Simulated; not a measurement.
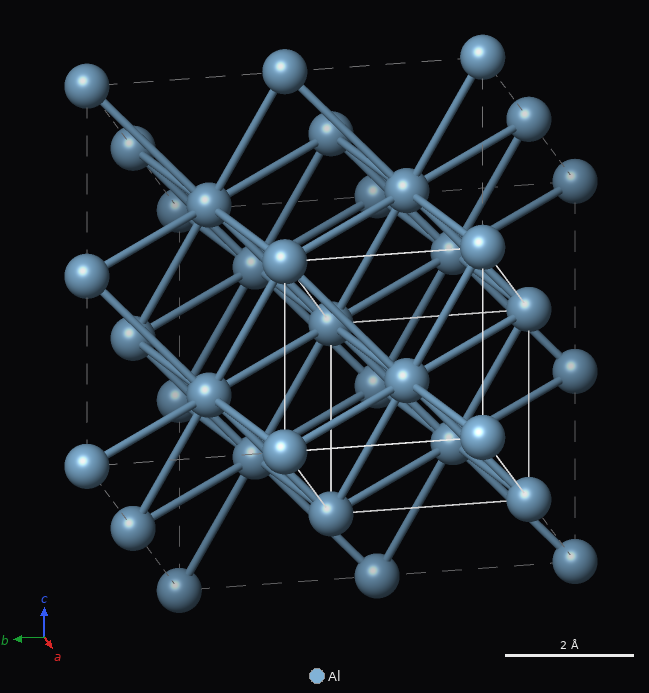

Crystal structure, ball-and-stick style, seen from a general direction. The drawn cell (a repeat of the simulation cell) (solid box) is repeated to 2×2×2 cells.

Al, a = 3.18 Å, b = 3.18 Å, c = 3.13 Å, α = 90.00°, β = 90.00°, γ = 90.00°.

Electronic-structure method: DFT r2SCAN, scalar-relativistic, plane waves, PAW. Parameters: plane waves up to 500 eV, k-points about 0.14 Å⁻¹ apart, Gaussian smearing of 0.15 eV, no spin polarisation.

Does it come out as a metal, or with a gap?

No gap: in this calculation bands cross the Fermi level.

What is the computed pressure?

The computed pressure is 1.8 GPa (compressed: it would expand).

Provenance: a structure listed in the Materials Project. The cell was then strained or its atoms displaced on purpose. The program was used for an electronic-structure calculation on it.

Cost: the r2SCAN single point behind this needed 9.2 s of wall time on one thread of Arm Neoverse V1, with a peak memory of 0.37 GiB. The host was shared, so the time is rough. The program was a development build.
